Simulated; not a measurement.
## In₄Ga₃As₃: geometry relaxation (part 4 of 4)

The same run, continued: In₄Ga₃As₃ (interface cell, 30 atoms in the cell); DFT LDA, scalar-relativistic, plane waves, PAW, no spin polarisation; cutoff 420 eV, 6×6×2 k-mesh, Gaussian smearing of 0.1 eV. The structure derives from a Materials Project entry. It belongs to a series of runs on one base structure; here: film shifted by (0, 0) in the plane.

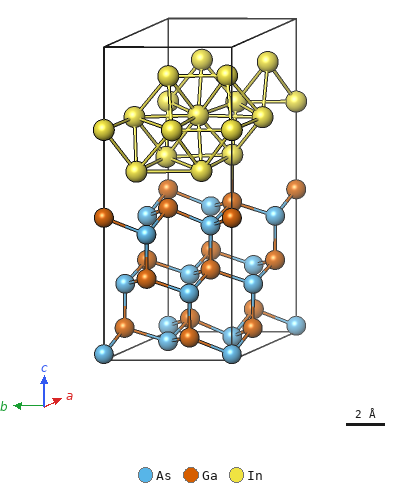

**Figure 1.** The geometry at step 10 of the log (ball-and-stick view of the cell of the calculation, seen at an oblique angle).

**Trajectory as extended XYZ, continued**
```
30
Lattice="6.8627 0.0000 0.0000 -3.4314 5.9433 0.0000 0.0000 0.0000 17.3438" Properties=species:S:1:pos:R:3:forces:R:3 step=7 energy=-141814.92813 pressure_GPa=-1.20
As    0.0027    3.9647    0.5169   -0.0009  -0.0004  -0.0438
As   -3.4288    5.9480    0.3380   -0.0003   0.0013   0.0004
As    3.4366    1.9842    0.2435    0.0004  -0.0004   0.0016
Ga   -1.1510    5.9868    1.2550    0.0194  -0.0072   0.0152
Ga   -1.1715    1.9563    1.2579   -0.0047   0.0218   0.0167
Ga    2.3313    3.9530    1.2550   -0.0165  -0.0147   0.0147
As   -1.1386    5.9591    3.7003   -0.0010   0.0069  -0.0106
As   -4.5825    7.9220    3.7018   -0.0061  -0.0032  -0.0116
As    2.3018    3.9588    3.7002    0.0078  -0.0034  -0.0110
Ga   -2.2946    7.9319    4.5019    0.0007  -0.0033   0.0043
Ga   -2.2746    3.9731    4.5033   -0.0015   0.0006   0.0018
Ga    1.1497    5.9348    4.5030    0.0045   0.0027   0.0038
As   -2.3097    7.9238    6.9469   -0.0022   0.0000  -0.0178
As   -5.7052    9.9304    6.9506   -0.0038  -0.0014  -0.0108
As    1.1595    5.9229    6.9490    0.0018   0.0023  -0.0126
Ga   -3.4288    9.9041    7.9043    0.0035  -0.0020  -0.0261
Ga   -3.4309    5.9466    7.9157    0.0010   0.0026   0.0092
Ga    0.0020    7.9256    7.6929    0.0010   0.0005   0.0189
In   -0.0291    7.8982   10.3281    0.0116   0.0089  -0.0306
In   -3.3963    7.9061   10.2303   -0.0061  -0.0648   0.0072
In    1.6165    4.9781   10.2342    0.0599   0.0443   0.0045
In   -1.7923    4.8727   10.2333   -0.0726   0.0093  -0.0030
In    1.7342    8.7071   12.7578    0.0612   0.0158  -0.0072
In   -1.6120    9.0353   12.7447   -0.0520   0.0343   0.0115
In    3.3920    5.9280   12.7238   -0.0046   0.0032  -0.0027
In   -0.2348    5.9544   12.7479    0.0001  -0.0537   0.0139
In    3.4166    9.8898   15.1920   -0.0001  -0.0040   0.0318
In    0.2363    9.9632   15.2601    0.0149  -0.0224   0.0142
In    4.9094    7.0977   15.2625    0.0143   0.0312   0.0089
In    1.6152    6.6494   15.2637   -0.0295  -0.0049   0.0092
30
Lattice="6.8627 0.0000 0.0000 -3.4314 5.9433 0.0000 0.0000 0.0000 17.3775" Properties=species:S:1:pos:R:3:forces:R:3 step=8 energy=-141814.93401 pressure_GPa=-1.28
As    0.0023    3.9648    0.5251    0.0045   0.0025  -0.0152
As   -3.4288    5.9483    0.3424   -0.0003  -0.0028  -0.0066
As    3.4364    1.9847    0.2472   -0.0005   0.0005   0.0070
Ga   -1.1503    5.9880    1.2613    0.0135  -0.0036   0.0069
Ga   -1.1727    1.9565    1.2640   -0.0056   0.0159   0.0088
Ga    2.3312    3.9526    1.2616   -0.0095  -0.0113   0.0052
As   -1.1376    5.9617    3.7063    0.0003  -0.0023  -0.0086
As   -4.5825    7.9218    3.7074    0.0006   0.0016  -0.0097
As    2.3049    3.9592    3.7062   -0.0014  -0.0006  -0.0084
Ga   -2.2945    7.9337    4.5075    0.0002   0.0003   0.0050
Ga   -2.2718    3.9746    4.5093    0.0009   0.0008   0.0012
Ga    1.1511    5.9344    4.5089    0.0012  -0.0005   0.0038
As   -2.3080    7.9274    6.9521   -0.0024   0.0016  -0.0103
As   -5.7022    9.9300    6.9567    0.0022   0.0014  -0.0058
As    1.1586    5.9237    6.9549    0.0015  -0.0018  -0.0074
Ga   -3.4270    9.9052    7.9194    0.0017  -0.0020  -0.0106
Ga   -3.4297    5.9484    7.9130   -0.0003   0.0039  -0.0113
Ga    0.0030    7.9268    7.7038   -0.0038  -0.0020   0.0147
In   -0.0280    7.9002   10.3396   -0.0110  -0.0026   0.0702
In   -3.3816    7.8790   10.2368    0.0219  -0.0082   0.0046
In    1.6137    5.0137   10.2417   -0.0036   0.0090   0.0154
In   -1.8431    4.8465   10.2399   -0.0071   0.0006   0.0151
In    1.7893    8.6655   12.7794   -0.0290   0.0229  -0.0009
In   -1.6138    9.0929   12.7750    0.0091  -0.0146  -0.0193
In    3.3903    5.9280   12.7617    0.0078  -0.0125   0.0233
In   -0.2881    5.9267   12.7782    0.0155   0.0104  -0.0218
In    3.4168    9.8878   15.2389    0.0006   0.0030   0.0296
In    0.2930    9.9659   15.3055   -0.0184  -0.0241  -0.0339
In    4.8958    7.1442   15.3061    0.0273  -0.0009  -0.0215
In    1.5965    6.6137   15.3056   -0.0159   0.0154  -0.0191
30
Lattice="6.8627 0.0000 0.0000 -3.4314 5.9433 0.0000 0.0000 0.0000 17.3725" Properties=species:S:1:pos:R:3:forces:R:3 step=9 energy=-141814.93733 pressure_GPa=-1.28
As    0.0070    3.9677    0.5268   -0.0030  -0.0014  -0.0027
As   -3.4247    5.9515    0.3225    0.0010  -0.0029   0.0086
As    3.4406    1.9870    0.2630   -0.0022   0.0042  -0.0070
Ga   -1.1501    5.9881    1.2605   -0.0179  -0.0039  -0.0030
Ga   -1.1651    1.9576    1.2628    0.0167  -0.0094  -0.0012
Ga    2.3356    3.9592    1.2610    0.0094   0.0183  -0.0059
As   -1.1357    5.9628    3.7048    0.0002   0.0005   0.0034
As   -4.5780    7.9241    3.7054    0.0008  -0.0026   0.0049
As    2.3084    3.9633    3.7050   -0.0014   0.0018   0.0019
Ga   -2.2898    7.9369    4.5060    0.0000  -0.0006  -0.0015
Ga   -2.2685    3.9755    4.5101    0.0001   0.0001  -0.0018
Ga    1.1533    5.9380    4.5080    0.0008   0.0004  -0.0015
As   -2.3022    7.9332    6.9502    0.0012   0.0028   0.0044
As   -5.6993    9.9294    6.9585    0.0015  -0.0017   0.0069
As    1.1578    5.9291    6.9538   -0.0019  -0.0008   0.0060
Ga   -3.4233    9.9079    7.9208   -0.0005  -0.0015  -0.0051
Ga   -3.4272    5.9533    7.8997   -0.0007   0.0004  -0.0008
Ga    0.0047    7.9294    7.7208    0.0013  -0.0005   0.0104
In   -0.0453    7.8900   10.3601    0.0039   0.0028  -0.0111
In   -3.3732    7.8602   10.2396   -0.0044   0.0010  -0.0077
In    1.6166    5.0216   10.2395    0.0014   0.0085  -0.0096
In   -1.8611    4.8378   10.2442   -0.0042  -0.0065  -0.0083
In    1.7678    8.6848   12.7679    0.0080   0.0014   0.0021
In   -1.6357    9.0949   12.7553   -0.0112  -0.0082   0.0058
In    3.4014    5.9364   12.7811   -0.0028   0.0032   0.0072
In   -0.2615    5.9037   12.7594   -0.0023  -0.0067  -0.0015
In    3.4005    9.8728   15.2419   -0.0014  -0.0019  -0.0037
In    0.2492    9.9382   15.2844    0.0064   0.0215   0.0062
In    4.9486    7.1403   15.2855   -0.0328  -0.0188   0.0034
In    1.5724    6.6311   15.2921    0.0341   0.0005   0.0011
30
Lattice="6.8627 0.0000 0.0000 -3.4314 5.9433 0.0000 0.0000 0.0000 17.3805" Properties=species:S:1:pos:R:3:forces:R:3 step=10 energy=-141814.93782 pressure_GPa=-1.31
As    0.0066    3.9673    0.5253    0.0006  -0.0006   0.0012
As   -3.4250    5.9506    0.3317   -0.0006  -0.0006   0.0060
As    3.4407    1.9862    0.2604   -0.0006   0.0030   0.0008
Ga   -1.1496    5.9876    1.2626   -0.0020   0.0006  -0.0021
Ga   -1.1652    1.9581    1.2654    0.0005  -0.0014   0.0001
Ga    2.3351    3.9577    1.2623    0.0027   0.0017  -0.0024
As   -1.1362    5.9621    3.7074    0.0009  -0.0009   0.0013
As   -4.5786    7.9231    3.7085    0.0010   0.0015   0.0007
As    2.3073    3.9624    3.7069   -0.0016  -0.0002   0.0019
Ga   -2.2904    7.9360    4.5087    0.0004   0.0012   0.0007
Ga   -2.2696    3.9747    4.5118    0.0003  -0.0010  -0.0003
Ga    1.1526    5.9370    4.5106   -0.0007  -0.0002  -0.0005
As   -2.3028    7.9320    6.9534   -0.0026  -0.0015   0.0016
As   -5.7016    9.9276    6.9602    0.0012   0.0041   0.0016
As    1.1560    5.9285    6.9567    0.0029  -0.0025   0.0023
Ga   -3.4254    9.9070    7.9206    0.0012  -0.0004   0.0019
Ga   -3.4286    5.9516    7.9028    0.0015   0.0010  -0.0091
Ga    0.0036    7.9284    7.7252   -0.0015  -0.0011   0.0056
In   -0.0391    7.8965   10.3636   -0.0033   0.0003   0.0095
In   -3.3853    7.8615   10.2383    0.0047   0.0057   0.0023
In    1.6291    5.0206   10.2400   -0.0082  -0.0066   0.0065
In   -1.8568    4.8484   10.2429    0.0046   0.0003   0.0026
In    1.7710    8.7051   12.7738   -0.0079  -0.0067  -0.0015
In   -1.6530    9.0711   12.7646    0.0116   0.0027  -0.0079
In    3.3955    5.9312   12.7866    0.0014  -0.0043  -0.0248
In   -0.2470    5.9015   12.7639   -0.0034   0.0088   0.0010
In    3.4058    9.8788   15.2474    0.0043   0.0089   0.0099
In    0.2424    9.9461   15.2957    0.0025  -0.0122  -0.0054
In    4.9347    7.1186   15.2970    0.0071   0.0052  -0.0007
In    1.5969    6.6486   15.3001   -0.0170  -0.0047  -0.0027
30
Lattice="6.8627 0.0000 0.0000 -3.4314 5.9433 0.0000 0.0000 0.0000 17.3764" Properties=species:S:1:pos:R:3:forces:R:3 step=11 energy=-141814.93841 pressure_GPa=-1.29
As    0.0091    3.9697    0.5277    0.0004   0.0004   0.0056
As   -3.4229    5.9539    0.3314    0.0013  -0.0008  -0.0033
As    3.4440    1.9889    0.2585    0.0000   0.0014   0.0019
Ga   -1.1484    5.9916    1.2621    0.0036  -0.0063  -0.0022
Ga   -1.1636    1.9595    1.2656    0.0039   0.0056   0.0005
Ga    2.3398    3.9601    1.2610   -0.0079   0.0008   0.0003
As   -1.1333    5.9639    3.7073    0.0032  -0.0007   0.0005
As   -4.5751    7.9255    3.7086    0.0021   0.0012  -0.0002
As    2.3100    3.9650    3.7062   -0.0017   0.0019  -0.0003
Ga   -2.2863    7.9380    4.5083   -0.0030   0.0027  -0.0034
Ga   -2.2676    3.9762    4.5115    0.0050   0.0022  -0.0015
Ga    1.1558    5.9401    4.5107   -0.0012  -0.0032  -0.0027
As   -2.2972    7.9345    6.9522   -0.0003   0.0013  -0.0033
As   -5.6974    9.9299    6.9602    0.0009   0.0001  -0.0012
As    1.1601    5.9317    6.9569    0.0021   0.0000  -0.0032
Ga   -3.4204    9.9089    7.9178   -0.0011  -0.0020  -0.0010
Ga   -3.4242    5.9552    7.8994   -0.0007  -0.0008   0.0023
Ga    0.0080    7.9310    7.7289   -0.0009  -0.0006   0.0022
In   -0.0412    7.8985   10.3670   -0.0011  -0.0013  -0.0021
In   -3.3870    7.8539   10.2326    0.0035  -0.0025   0.0033
In    1.6039    5.0112   10.2390   -0.0016   0.0024   0.0051
In   -1.8660    4.8390   10.2389    0.0001   0.0035   0.0026
In    1.7814    8.6965   12.7735   -0.0032  -0.0031   0.0013
In   -1.6482    9.0751   12.7623   -0.0014   0.0000  -0.0012
In    3.3917    5.9230   12.7724   -0.0019   0.0010   0.0053
In   -0.2616    5.9105   12.7615   -0.0027  -0.0040  -0.0008
In    3.4084    9.8839   15.2469   -0.0006   0.0005   0.0020
In    0.2455    9.9338   15.2874    0.0037   0.0018  -0.0022
In    4.9201    7.1185   15.2918   -0.0043  -0.0014  -0.0007
In    1.5857    6.6385   15.2936    0.0038  -0.0003  -0.0037
30
Lattice="6.8627 0.0000 0.0000 -3.4314 5.9433 0.0000 0.0000 0.0000 17.3764" Properties=species:S:1:pos:R:3:forces:R:3 step=12 energy=-141814.93702 pressure_GPa=-1.29
As    0.0091    3.9697    0.5277    0.0003   0.0004   0.0056
As   -3.4229    5.9539    0.3314    0.0013  -0.0008  -0.0033
As    3.4440    1.9889    0.2585    0.0000   0.0014   0.0019
Ga   -1.1484    5.9916    1.2621    0.0036  -0.0063  -0.0022
Ga   -1.1636    1.9595    1.2656    0.0039   0.0056   0.0006
Ga    2.3398    3.9601    1.2610   -0.0079   0.0008   0.0003
As   -1.1333    5.9639    3.7073    0.0032  -0.0007   0.0005
As   -4.5751    7.9255    3.7086    0.0021   0.0012  -0.0002
As    2.3100    3.9650    3.7062   -0.0017   0.0019  -0.0003
Ga   -2.2863    7.9380    4.5083   -0.0030   0.0027  -0.0034
Ga   -2.2676    3.9762    4.5115    0.0050   0.0022  -0.0015
Ga    1.1558    5.9401    4.5107   -0.0012  -0.0032  -0.0027
As   -2.2972    7.9345    6.9522   -0.0003   0.0013  -0.0033
As   -5.6974    9.9299    6.9602    0.0009   0.0001  -0.0012
As    1.1601    5.9317    6.9569    0.0021   0.0000  -0.0032
Ga   -3.4204    9.9089    7.9178   -0.0011  -0.0020  -0.0010
Ga   -3.4242    5.9552    7.8994   -0.0007  -0.0008   0.0023
Ga    0.0080    7.9310    7.7289   -0.0009  -0.0006   0.0022
In   -0.0412    7.8985   10.3670   -0.0011  -0.0013  -0.0021
In   -3.3870    7.8539   10.2326    0.0035  -0.0025   0.0033
In    1.6039    5.0112   10.2390   -0.0016   0.0023   0.0051
In   -1.8660    4.8390   10.2389    0.0001   0.0035   0.0026
In    1.7814    8.6965   12.7735   -0.0032  -0.0031   0.0013
In   -1.6482    9.0751   12.7623   -0.0014   0.0000  -0.0012
In    3.3917    5.9230   12.7724   -0.0019   0.0010   0.0053
In   -0.2616    5.9105   12.7615   -0.0027  -0.0040  -0.0008
In    3.4084    9.8839   15.2469   -0.0006   0.0005   0.0020
In    0.2455    9.9338   15.2874    0.0037   0.0018  -0.0022
In    4.9201    7.1185   15.2918   -0.0043  -0.0014  -0.0007
In    1.5857    6.6385   15.2936    0.0038  -0.0003  -0.0037
```

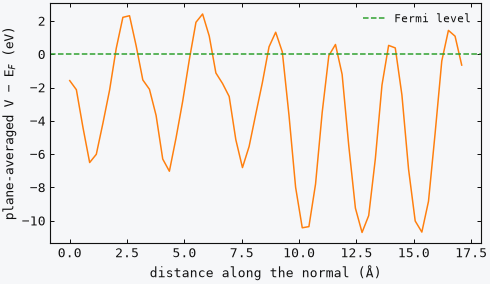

**Figure 2.** Plane average of the electrostatic potential energy of an electron across the cell, from the Fermi level.

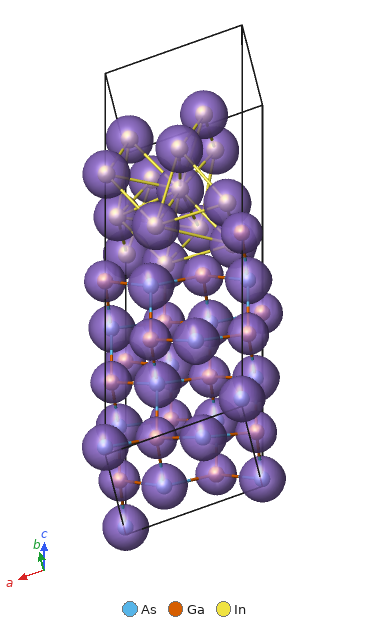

**Figure 3.** Isosurface of the valence charge density (pseudo) at 0.6 e/Å³ (purple), seen at an oblique angle. Sticks mark near contacts. The outline is the calculation cell. At this value the density breaks into separate islands; it holds about 75 % of the electrons treated as valence (semicore included). It is pinched off along the Ga–As (2.42 Å), In–Ga (2.64 Å), In–As (2.66 Å) and In–In (3.12 Å) contacts. On the grid the lowest density along these lines, outside the cores, is 0.49 e/Å³ (Ga–As, 2.42 Å), 0.36 e/Å³ (In–Ga, 2.64 Å), 0.37 e/Å³ (In–As, 2.66 Å) and 0.18 e/Å³ (In–In, 3.12 Å). The plotted fields are those of the smooth pseudo-waves, so they aren't physical inside the PAW spheres.

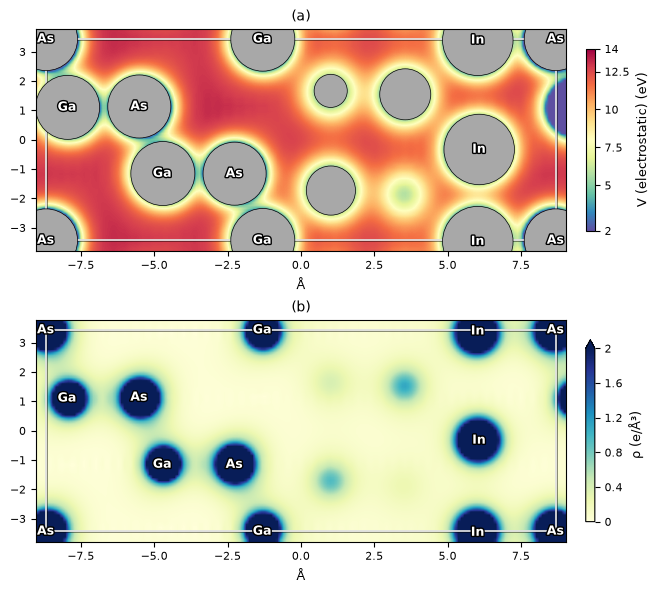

**Figure 4.** (a) electrostatic potential energy of an electron; (b) valence electron density on the (11̄0) plane of the calculation cell. Grey discs, where drawn, cover atomic cores. Atoms in the plane: As, Ga and In. Ga–As (2.42 Å): ρ is about 0.51 e/Å³ halfway. In–As (2.66 Å): ρ is about 0.37 e/Å³ halfway. In–In (3.14 Å): ρ at the midpoint is about 0.17 e/Å³. Ga–As (2.44 Å): ρ at the midpoint is about 0.49 e/Å³. The density dies away to nearly zero in the voids. Outside the cores the potential energy rises away from the atoms and is highest about 2.4 Å from the nearest atoms; outside the discs it spans about 11 eV, and its zero is arbitrary.

This output came from the following input.

**Input file**
```yaml
crystal:
  lattice:
    - [6.8627128638, 0.0, 0.0]
    - [-3.4313564319, 5.9432836789, 0.0]
    - [0.0, 0.0, 17.5717449096]
  atoms:
    - { symbol: As, position: [0.3333333333, 0.6666666667, 0.0284547723] }
    - { symbol: As, position: [0.0, 1.0, 0.0284547723] }
    - { symbol: As, position: [0.6666666667, 0.3333333333, 0.0284547723] }
    - { symbol: Ga, position: [0.3333333333, 1.0, 0.0744819865] }
    - { symbol: Ga, position: [0.0, 0.3333333333, 0.0744819865] }
    - { symbol: Ga, position: [0.6666666667, 0.6666666667, 0.0744819865] }
    - { symbol: As, position: [0.3333333333, 1.0, 0.2125636292] }
    - { symbol: As, position: [0.0, 1.3333333333, 0.2125636292] }
    - { symbol: As, position: [0.6666666667, 0.6666666667, 0.2125636292] }
    - { symbol: Ga, position: [0.3333333333, 1.3333333333, 0.2585908434] }
    - { symbol: Ga, position: [0.0, 0.6666666667, 0.2585908434] }
    - { symbol: Ga, position: [0.6666666667, 1.0, 0.2585908434] }
    - { symbol: As, position: [0.3333333333, 1.3333333333, 0.3966724861] }
    - { symbol: As, position: [0.0, 1.6666666667, 0.3966724861] }
    - { symbol: As, position: [0.6666666667, 1.0, 0.3966724861] }
    - { symbol: Ga, position: [0.3333333333, 1.6666666667, 0.4426997003] }
    - { symbol: Ga, position: [0.0, 1.0, 0.4426997003] }
    - { symbol: Ga, position: [0.6666666667, 1.3333333333, 0.4426997003] }
    - { symbol: In, position: [0.6666666667, 1.3333333333, 0.5963554706] }
    - { symbol: In, position: [0.1666666667, 1.3333333333, 0.5963554706] }
    - { symbol: In, position: [0.6666666667, 0.8333333333, 0.5963554706] }
    - { symbol: In, position: [0.1666666667, 0.8333333333, 0.5963554706] }
    - { symbol: In, position: [0.9937919036, 1.4968800856, 0.7364308795] }
    - { symbol: In, position: [0.4937919036, 1.4968800856, 0.7364308795] }
    - { symbol: In, position: [0.9937919036, 0.9968800856, 0.7364308795] }
    - { symbol: In, position: [0.4937919036, 0.9968800856, 0.7364308795] }
    - { symbol: In, position: [1.3209171405, 1.6604268379, 0.8765062883] }
    - { symbol: In, position: [0.8209171405, 1.6604268379, 0.8765062883] }
    - { symbol: In, position: [1.3209171405, 1.1604268379, 0.8765062883] }
    - { symbol: In, position: [0.8209171405, 1.1604268379, 0.8765062883] }
basis:
  ecutwfc: 420
kpoints:
  mp_grid: { grid: [6, 6, 2] }
hamiltonian:
  xc: lda
scf:
  occupations: { method: gaussian, width: 0.1 }
output:
  forces: true
  stress: true
  eigenvalues: true
  populations: true
  write_density: true
  write_potential: true
  elf: true
  volumetric_format: npy
relax:
  adjacent_minimum: "off"
  f_tol: 0.02
  max_steps: 70
  cell: { fix: [a, b, gamma, alpha, beta], stress_tol: 0.15 }
```

Launched with:
```bash
dft run input.yaml --threads 8 --pin off --max-ram 20480MiB --backend cpu --events-out ev --progress --plain --runs-dir out
```

**Key numbers**

- outcome: converged
- electrons treated: 408
- free energy: −141814.9370 eV
- Fermi energy: 9.075 eV
- gap on the k-point mesh: none (metallic)
- final volume: 708.73 Å³
- largest force (length of the vector) at the end: 0.008 eV/Å
- hardware: 8 threads of Arm Neoverse V2, 24 GiB of memory available, shared host
- wall time: 38 min (CPU time 5 h)
- peak memory: 9 GiB
